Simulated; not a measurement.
Band-structure calculation, with input and output: ZrO2 (part 2 of 2)

The same run, continued: ZrO2 (P2₁/c, 12 atoms in the cell); DFT, HSE06, plane waves, PAW, no spin polarisation; cutoff 420 eV, 4×4×4 k-mesh, fixed occupations. The structure derives from a Materials Project entry. The geometry comes from this level: r2SCAN (a point of a series of strains).

Geometry of the input (Å; fractional positions):
```
5.1539  0.0000  0.0013
0.0000  5.2259  0.0000
-0.8725  0.0000  5.2589
Zr 0.7239  0.9579  0.7903
Zr 0.7239  0.5421  0.2903
Zr 0.2761  0.4579  0.7097
Zr 0.2761  0.0421  0.2097
O  0.0689  0.1670  0.8446
O  0.0689  0.3330  0.3446
O  0.5504  0.2573  0.0221
O  0.4496  0.7573  0.4779
O  0.5504  0.2427  0.5221
O  0.4496  0.7427  0.9779
O  0.9311  0.6670  0.6554
O  0.9311  0.8330  0.1554
```

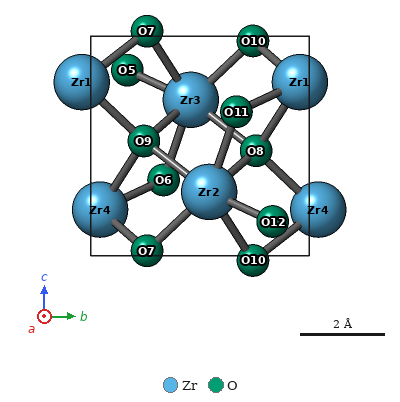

Fig. 1: The structure (ball-and-stick view of the cell of the calculation, along the a axis; atoms are numbered from 1 in the order of the input).

### The program's output, continued
```
SCF iter   1: F=—  HF=-21304.801638 eV  |F-HF|=—  |Δ(HF+E_count)|=         —  Δρ=1.33e-2  dr2=4.03e-1  ethr=1.49e-6  ⟨swp⟩=7.2  Hψ=9166  notcnv=0
preconditioner: auto → none  [insulator: Δε(μ)=5.538 eV  Ē_g=18.673 eV  n_scr=34 (ndim 8)  ℏωp=29.3 eV  f_vac=0.028]
SCF iter   2: F=—  HF=-21304.688561 eV  |F-HF|=—  |Δ(HF+E_count)|=   1.13e-1  Δρ=1.03e-2  dr2=7.98e-2  ethr=1.49e-6  ⟨swp⟩=6.0  Hψ=7971  notcnv=0
SCF iter   3: F=—  HF=-21304.726528 eV  |F-HF|=—  |Δ(HF+E_count)|=   3.80e-2  Δρ=3.82e-3  dr2=1.58e-2  ethr=1.49e-6  ⟨swp⟩=5.0  Hψ=6378  notcnv=0
SCF iter   4: F=—  HF=-21304.720746 eV  |F-HF|=—  |Δ(HF+E_count)|=   5.78e-3  Δρ=1.59e-3  dr2=2.33e-3  ethr=1.49e-6  ⟨swp⟩=4.0  Hψ=5640  notcnv=0
SCF iter   5: F=—  HF=-21304.720131 eV  |F-HF|=—  |Δ(HF+E_count)|=   6.15e-4  Δρ=1.98e-4  dr2=7.34e-4  ethr=1.49e-6  ⟨swp⟩=3.0  Hψ=3889  notcnv=0
SCF iter   6: F=—  HF=-21304.728000 eV  |F-HF|=—  |Δ(HF+E_count)|=   7.87e-3  Δρ=1.57e-3  dr2=3.28e-3  ethr=2.39e-8  ⟨swp⟩=5.0  Hψ=7535  notcnv=0
SCF iter   7: F=—  HF=-21304.727004 eV  |F-HF|=—  |Δ(HF+E_count)|=   9.96e-4  Δρ=1.29e-4  dr2=3.22e-5  ethr=2.39e-8  ⟨swp⟩=5.0  Hψ=7356  notcnv=0
SCF iter   8: F=-21304.726996 eV  HF=-21304.726999 eV  |F-HF|=2.29e-6  |Δ(HF+E_count)|=   5.33e-6  Δρ=4.46e-5  dr2=1.29e-5  ethr=2.28e-8  ⟨swp⟩=3.8  Hψ=4698  notcnv=0
SCF 2 stopped early in 8 iterations: F = -21304.726996 eV  dr2 = 1.29e-5
  Residual-converged pass: ⟨swp⟩=4.0  Hψ=5122  notcnv=0  max |occ|·‖R‖ = 6.3e-6 eV (tolerance 6.7e-6 eV)  dr2=1.30e-5  dr2_onsite=1.63e-7  max |Δocc| = 0.0e0
  greatest PAW one-centre occupation: 0.993 electrons in one spin orbital (limit 2), on the Zr atom at site 3 (counted from 0), in its partial waves of l = 0
hybrid outer 1: dexx = +7.447e-2 eV, tail = 1.15e-4 eV
Exchange kernel: α = 0.2500, screened, ω = 0.2079 Å⁻¹, Wigner–Seitz truncation, v(0) = 1045.9724 eV·Å³, q-mesh 4×4×4, nearest image of the exchange supercell L = 20.62 Å, pair-density grid 30×30×30, without the augmentation charges, whose exchange is taken in its separable form by FFT convolution over the k-point mesh (sized by the pseudopotential files, 36×36×36 at the most), smooth part of the exact exchange by density-matrix convolution in up to 5.51 GiB of GPU memory as planned if the GPU has room (build and FFT work areas not counted)
Frozen-core exchange: fock
SCF iter   1: F=—  HF=-21304.726790 eV  |F-HF|=—  |Δ(HF+E_count)|=         —  Δρ=1.89e-4  dr2=5.14e-5  ethr=6.01e-7  ⟨swp⟩=3.4  Hψ=4005  notcnv=0
preconditioner: auto → none  [insulator: Δε(μ)=5.212 eV  Ē_g=18.536 eV  n_scr=34 (ndim 8)  ℏωp=29.3 eV  f_vac=0.031]
SCF iter   2: F=—  HF=-21304.726774 eV  |F-HF|=—  |Δ(HF+E_count)|=   1.58e-5  Δρ=2.56e-5  dr2=1.15e-6  ethr=5.21e-8  ⟨swp⟩=3.3  Hψ=4553  notcnv=0
SCF iter   3: F=—  HF=-21304.726780 eV  |F-HF|=—  |Δ(HF+E_count)|=   5.61e-6  Δρ=3.35e-5  dr2=1.46e-6  ethr=4.52e-10  ⟨swp⟩=5.8  Hψ=5766  notcnv=0
SCF iter   4: F=—  HF=-21304.726779 eV  |F-HF|=—  |Δ(HF+E_count)|=   4.18e-7  Δρ=5.56e-6  dr2=4.86e-8  ethr=4.52e-10  ⟨swp⟩=4.0  Hψ=5292  notcnv=0
SCF iter   5: F=—  HF=-21304.726779 eV  |F-HF|=—  |Δ(HF+E_count)|=   1.39e-7  Δρ=2.94e-6  dr2=5.67e-9  ethr=3.50e-11  ⟨swp⟩=5.8  Hψ=5141  notcnv=0  defer=114
SCF iter   6: F=-21304.726779 eV  HF=-21304.726779 eV  |F-HF|=4.22e-10  |Δ(HF+E_count)|=   1.63e-9  Δρ=9.89e-7  dr2=1.65e-9  ethr=4.73e-12  ⟨swp⟩=3.4  Hψ=4251  notcnv=0
SCF 3 converged in 6 iterations: F = -21304.726779 eV  dr2 = 1.65e-9
  Residual-converged pass: ⟨swp⟩=3.0  Hψ=3739  notcnv=0  max |occ|·‖R‖ = 1.1e-6 eV (tolerance 1.1e-6 eV)  dr2=1.68e-9  dr2_onsite=7.60e-11  max |Δocc| = 0.0e0
hybrid outer 2: dexx = +6.804e-6 eV, tail = 2.40e-8 eV, Δε = 2.34e-3 eV (about 3.53e-5 eV left of the loop's levels), ΔF = 3.24e-3 eV/Å (tail 3.40e-4)
NSCF: frozen V_eff on 9 k-points
hybrid SCF converged: 2 outer / 14 inner (+4 warm-up), last move |dexx| = 6.80e-6 eV, tail = 2.40e-8 eV
Stability not checked: this state was not tested for a lower state beside it, because the functional holds exact exchange (a hybrid, or Hartree-Fock), whose exchange loop this test does not read (fock_operator; see scf.lower_state_search)
Free energy (F): -21304.726780 eV
Frozen-core exchange: fock
Harris-Foulkes:  -21304.726780 eV  (|F-HF|=4.22e-10)
Internal energy: -21304.726780 eV  (E = F + TS)
E sigma→0 (E₀):  -21304.726780 eV
Fermi energy:    9.379713 eV
--- Per-component energies (eV) ---
  E_band       = -562.655934
  E_kinetic    = 2754.035599
  E_local      = -5085.849585  (includes V_loc(G=0)·N_el)
  E_nonlocal   = 670.613255
  E_hartree    = 1707.461312
  E_xc         = -999.716852
  E_vxc        = -1216.695605  (∫ρ·V_xc dr)
  E_exx        = -283.297061  (= α·E_x^exact, valence–valence)
  E_paw        = -13047.274865  (= ΣΔE_a)
  E_vpaw       = -533.108774  (= ΣTr[D̂ρ^β])
  E_aug_tail   = 0.019748  (compensation charges beyond the density's cutoff)
  E_ewald      = -7018.928655
  E_core_change = -1.789676  (= ΣΔE_core)
  E_smearing   = -0.000000  (= −TS)
  E_closure    = 0.000001  (closes the sum)
  Σ components = -21304.726780   (vs F -21304.726780, Δ=3.64e-12)
--- Forces (eV/Å), atoms counted from 1 ---
  atom   1  Zr     0.12256122    -0.03153493     0.09024440
  atom   2  Zr     0.12256122     0.03153493     0.09024440
  atom   3  Zr    -0.12256122    -0.03153493    -0.09024440
  atom   4  Zr    -0.12256122     0.03153493    -0.09024440
  atom   5  O      0.03389135    -0.00149872     0.07109820
  atom   6  O      0.03389135     0.00149872     0.07109820
  atom   7  O     -0.09642044     0.00917531     0.00623857
  atom   8  O      0.09642044     0.00917531    -0.00623857
  atom   9  O     -0.09642044    -0.00917531     0.00623857
  atom  10  O      0.09642044    -0.00917531    -0.00623857
  atom  11  O     -0.03389135    -0.00149872    -0.07109820
  atom  12  O     -0.03389135     0.00149872    -0.07109820
  max |Σ_I F_I| component: 1.73e-18 eV/Å
--- Stress (GPa, compression-positive) ---
       -2.501191       0.000000      -0.327883
        0.000000      -2.541744       0.000000
       -0.327883       0.000000      -2.508921
  P = ⅓ Tr σ = -2.5173 GPa (-25.173 kbar)
--- Band table (eV; the first three rows and the last of 30) ---
  k-point 0: bands = ["-40.9869", "-40.9193", "-40.9116", "-40.9102", "-18.3475", "-18.2852", "-18.2697", "-17.8810", "-17.7798", "-17.7079", "-17.6380", "-17.6051", "-17.5602", "-17.5234", "-17.4812", "-17.3852", "-9.8610", "-8.8228", "-8.6339", "-8.5242", "-7.9513", "-7.8243", "-7.5846", "-7.4593", "4.0191", "4.0331", "4.5261", "4.6527", "4.6620", "5.0891", "5.9012", "6.0640", "6.3624", "6.5530", "6.6782", "6.7264", "7.3655", "7.4337", "7.4821", "7.4833", "7.6807", "8.1320", "8.1829", "8.4953", "8.7459", "8.8306", "9.1616", "9.3797", "14.9900", "15.3991", "15.6748", "16.0157", "16.0631", "16.4746", "16.6326"]
  k-point 1: bands = ["-40.9767", "-40.9280", "-40.9117", "-40.9117", "-18.2859", "-18.2190", "-18.1668", "-17.9486", "-17.8854", "-17.6551", "-17.6532", "-17.6241", "-17.5704", "-17.5227", "-17.4963", "-17.4901", "-9.5923", "-8.7506", "-8.6157", "-8.4987", "-8.0152", "-7.9201", "-7.7252", "-7.5384", "4.1748", "4.3463", "4.6450", "4.8242", "5.0689", "5.3008", "5.7065", "5.9815", "6.0541", "6.5031", "6.6677", "6.8208", "6.9773", "7.2392", "7.3376", "7.5484", "7.7952", "7.8988", "8.0978", "8.3890", "8.6813", "8.7666", "8.9885", "9.1390", "15.0664", "15.4233", "15.4234", "15.8777", "16.4174", "16.4815", "16.8981"]
  k-point 2: bands = ["-40.9521", "-40.9521", "-40.9120", "-40.9120", "-18.1210", "-18.1210", "-18.0727", "-18.0727", "-17.8831", "-17.8831", "-17.6046", "-17.6046", "-17.5857", "-17.5857", "-17.5180", "-17.5180", "-8.9718", "-8.9718", "-8.6140", "-8.6140", "-7.9608", "-7.9608", "-7.7788", "-7.7788", "4.5573", "4.5573", "5.0356", "5.0356", "5.3868", "5.3868", "5.7419", "5.7419", "6.1416", "6.1416", "6.4614", "6.4614", "6.8653", "6.8653", "7.4166", "7.4166", "7.7861", "7.7861", "8.3125", "8.3125", "8.5576", "8.5576", "8.8882", "8.8882", "15.2359", "15.2359", "15.5648", "15.5648", "16.5496", "16.5496", "17.0321"]
  k-point 29: bands = ["-40.9411", "-40.9411", "-40.9227", "-40.9227", "-18.3051", "-18.3051", "-18.2416", "-18.2416", "-17.6416", "-17.6416", "-17.5626", "-17.5626", "-17.5411", "-17.5411", "-17.4589", "-17.4589", "-9.1188", "-9.1188", "-8.8598", "-8.8598", "-7.7332", "-7.7332", "-7.6059", "-7.6059", "4.8161", "4.8161", "5.1286", "5.1286", "5.3227", "5.3227", "5.7237", "5.7237", "6.4626", "6.4626", "6.5550", "6.5550", "7.0160", "7.0160", "7.1099", "7.1099", "7.7820", "7.7820", "8.1062", "8.1062", "8.3080", "8.3080", "8.6435", "8.6435", "15.0793", "15.0793", "15.6429", "15.6429", "16.0614", "16.0614", "16.4084"]
```

### File v_z.tsv
```
# z_ang	v_es[eV]	v_tot[eV]
# format = dft-planar-average/11
# xc	hse06
# density_cutoff_ev	1680
# datasets	Zr=:simpson_from_first_knot:soft:fock:shift=0	O=:simpson_from_first_knot:soft:fock:shift=0
# lattice	5.153912790	0.000000000	0.001276831
# lattice	0.000000000	5.225926312	0.000000000
# lattice	-0.872545123	0.000000000	5.258898490
# sites	12
# site	40	3.041190143	5.005800927	4.156911777
# site	40	3.477462705	2.833088541	1.527462532
# site	40	0.803904963	2.392837771	3.732712789
# site	40	1.240177524	0.220125385	1.103263544
# site	8	-0.381784921	0.872841653	4.441613270
# site	8	0.054487640	1.740121503	1.812164025
# site	8	2.817192549	1.344563601	0.117101981
# site	8	1.900447680	3.957526757	2.513624095
# site	8	2.380919987	1.268399555	2.746551226
# site	8	1.464175119	3.881362711	5.143073340
# site	8	4.226880027	3.485804809	3.448011295
# site	8	4.663152589	4.353084659	0.818562050
0.000000	8.568230e0	-1.197403e-1
0.148078	8.460718e0	-2.722114e-1
0.296155	7.949749e0	-8.894296e-1
0.444233	7.157216e0	-1.819186e0
0.592310	6.044069e0	-3.064485e0
0.740388	4.587944e0	-4.689924e0
0.888465	2.986671e0	-6.462968e0
1.036543	1.610353e0	-8.001935e0
1.184621	7.358892e-1	-9.009063e0
1.332698	3.514308e-1	-9.422213e0
1.480776	7.358892e-1	-9.009063e0
1.628853	1.610353e0	-8.001935e0
1.776931	2.986671e0	-6.462968e0
1.925008	4.587944e0	-4.689924e0
2.073086	6.044069e0	-3.064485e0
2.221164	7.157216e0	-1.819186e0
2.369241	7.949749e0	-8.894296e-1
2.517319	8.460718e0	-2.722114e-1
2.665396	8.568230e0	-1.197403e-1
2.813474	8.460718e0	-2.722114e-1
2.961551	7.949749e0	-8.894296e-1
3.109629	7.157216e0	-1.819186e0
3.257707	6.044069e0	-3.064485e0
3.405784	4.587944e0	-4.689924e0
3.553862	2.986671e0	-6.462968e0
3.701939	1.610353e0	-8.001935e0
3.850017	7.358892e-1	-9.009063e0
3.998094	3.514308e-1	-9.422213e0
4.146172	7.358892e-1	-9.009063e0
4.294249	1.610353e0	-8.001935e0
4.442327	2.986671e0	-6.462968e0
4.590405	4.587944e0	-4.689924e0
4.738482	6.044069e0	-3.064485e0
4.886560	7.157216e0	-1.819186e0
5.034637	7.949749e0	-8.894296e-1
5.182715	8.460718e0	-2.722114e-1
```

### Results in brief

| quantity | value |
| --- | --- |
| outcome | converged |
| space group (tolerance 0.01 Å) | P2₁/c (14) |
| electrons treated | 96 |
| free energy | −21304.7268 eV |
| Fermi energy | 9.380 eV |
| gap on the k-point mesh | 5.21 eV |
| pressure | −2.52 GPa |
| largest force (length of the vector) | 0.155 eV/Å |
| hardware | 1 × NVIDIA H100 80GB HBM3, 2 threads of AMD EPYC (Zen 3), 1656 GiB of memory available, shared host |
| wall time | 2 min (CPU time 2.3 min) |
| peak memory | 3.7 GiB |

The program warns: the exchange loop's threshold is looser than advised for the stress; the SCF threshold is looser than advised for the printed stress.
